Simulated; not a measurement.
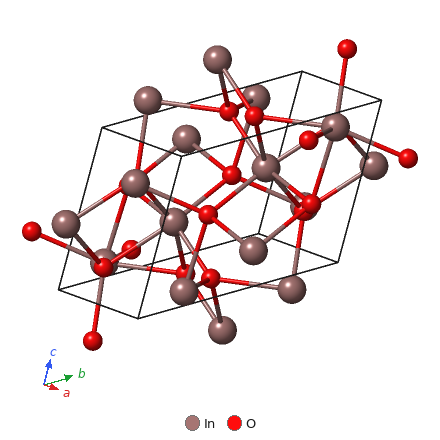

The system is In2O3 (R-3c, No. 167; 10 atoms in the cell); the picture shows the reference structure. The energy is mapped over two homogeneous strains (x along [1 0 0], y along [1 2 0], z along [0 0 1] of the conventional cell). The first coordinate is: engineering shear strain xy; the second: normal strain along z. Nothing is relaxed (fractional coordinates fixed). The grid has 7 × 7 points; 28 points were computed and 21 follow by symmetry. Points are written as (first, second). All energies are given in meV/atom relative to the lowest grid point. The calculation used an electronic-structure code, DFT PBEsol, scalar-relativistic, plane waves, PAW. Settings: cutoff 520 eV, k-mesh 6×6×6, gaussian smearing 0.05 eV, no spin polarisation.

Its coordinates:

```
CELL_PARAMETERS angstrom
2.75600 1.59118 4.84453
-2.75600 1.59118 4.84453
0.00000 -3.18235 4.84453
ATOMIC_POSITIONS crystal
In 0.35745 0.35745 0.35745
In 0.14255 0.14255 0.14255
In 0.64255 0.64255 0.64255
In 0.85745 0.85745 0.85745
O 0.54584 0.95416 0.25000
O 0.25000 0.54584 0.95416
O 0.95416 0.25000 0.54584
O 0.45416 0.04584 0.75000
O 0.75000 0.45416 0.04584
O 0.04584 0.75000 0.45416
```

Range: engineering shear strain xy from −22.0 to 22.0 %; normal strain along z from −7.00 to 7.00 %.

**What landscape does the calculation give?**

The lowest grid point is at (0.0 %, 0.00 %). No other kind of well shows on this grid. The highest grid point, (−22.0 %, −7.00 %), lies 258 meV/atom above the lowest. Round the minimum the two coordinates are nearly uncoupled.

```tsv
normal strain along z ↓, engineering shear strain xy →	−22.0	−14.7	−7.3	0.0	7.3	14.7	22.0
7.00	197	111	60	44	60	111	197
4.67	181	90	38	20	38	90	181
2.33	173	79	23	5	23	79	173
0.00	176	77	19	0	19	77	176
−2.33	190	86	26	6	26	86	190
−4.67	217	108	45	24	45	108	217
−7.00	258	144	77	55	77	144	258
```

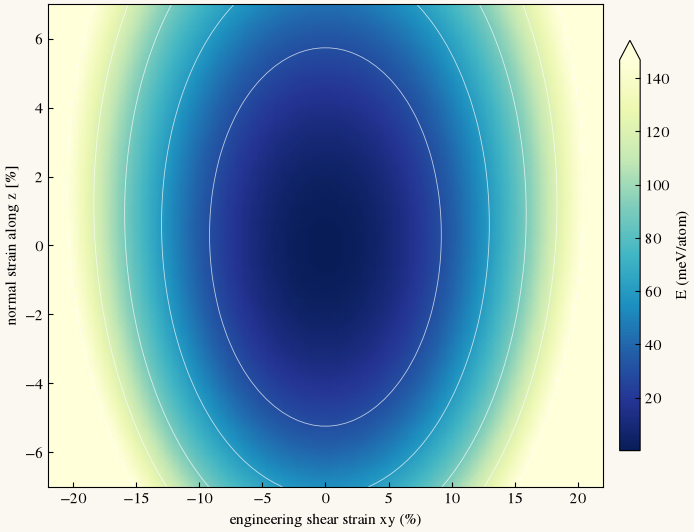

In the figure: a smooth colour map with a few white contour lines, one colour for all values above the top of the scale. Between grid points the surface is interpolated.

Each point was launched as `dft run input.yaml --threads 2 --pin off --max-ram 4096MiB --backend cpu --events-out ev --progress --plain --runs-dir out`. Time for the 28 points that were run: 8.2 min on 2 threads of Intel(R) Xeon(R) Platinum 8375C CPU @ 2.90GHz (Ice Lake) (shared host).
